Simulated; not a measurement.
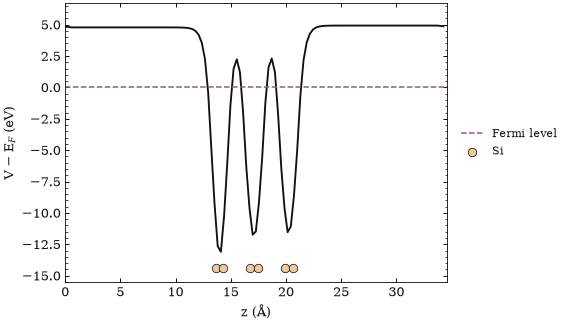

Plane-averaged electrostatic potential energy of an electron across the slab; circles at the bottom mark the heights of the atoms. System: Si (slab), 6 atoms in the cell. Level of theory: DFT PBEsol, scalar-relativistic, plane waves, PAW, no spin polarisation, 9×9×1 k mesh, 420 eV cutoff, Gaussian smearing of 0.1 eV.

The work function is 4.93 eV at the right face and 4.78 eV at the left. The vacuum levels differ by 0.15 eV, so the slab carries a dipole along its normal. The outermost atoms are 7.0 Å apart, which leaves 27.6 Å of vacuum in a cell 34.5 Å high.

The atoms aren't at rest in this cell (largest force 0.5 eV/Å), so the relaxed material can differ.

The PBEsol single point behind this (6 atoms in its input) needed 6.8 s of wall time on 2 threads of Arm Neoverse V1, with a peak memory of 0.52 GiB. The host was shared with other jobs. The program was a development build.
